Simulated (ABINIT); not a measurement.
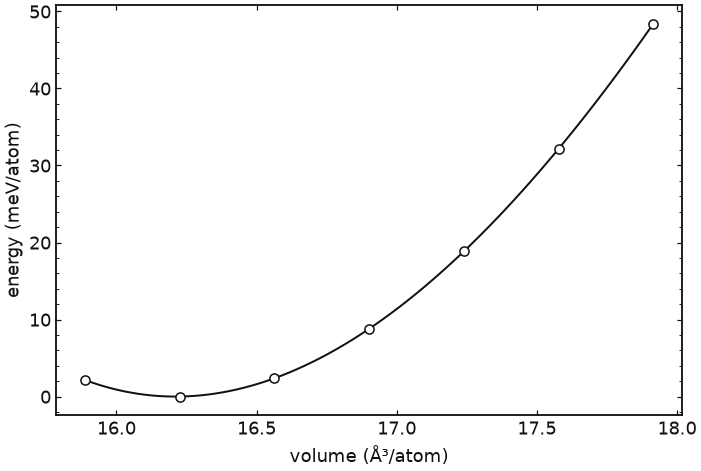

Plotted: energy against volume.

Calculation (ABINIT 10.8.3): plane-wave DFT, no spin polarisation; energies at scaled volumes of the given cell, shape and fractions fixed, counted from the fit's minimum, third-order Birch-Murnaghan fit. Level: LDA.

### For which of these solids was it computed?
A. SrO, Fm-3m (No. 225)
B. Re, P6_3/mmc (No. 194)
C. Rh, Fm-3m (No. 225)

A, SrO: energy from 0.00 meV/atom to 48.41 meV/atom, V0 16.21 Å³/atom, B0 103 GPa. The others give: Rh, energy from 0 meV/atom to 101 meV/atom, V0 13.21 Å³/atom, B0 320 GPa; Re, energy from 0.12 meV/atom to 64.13 meV/atom, V0 14.67 Å³/atom, B0 388 GPa.

For Re, limits of the calculation: pressures at fixed basis lie under the slope of the energies; the cutoff is too low for a sound stress, which is left out; the atomic fractions, and in a volume scan the shape, are frozen while scaling, which makes layered, chain and framework solids too stiff.

For Rh, limits of the calculation: pressures at fixed basis lie under the slope of the energies.

For SrO, limits of the calculation: pressures at fixed basis lie under the slope of the energies.

Timing: 3 timed runs behind this (LDA equation of state) needed 38 s to 3.8 min of wall time each, on one thread of various Arm Neoverse and Intel Xeon processors. Launch command: `abinit run.abi > log 2>&1`. The hosts were shared, so the times are rough.
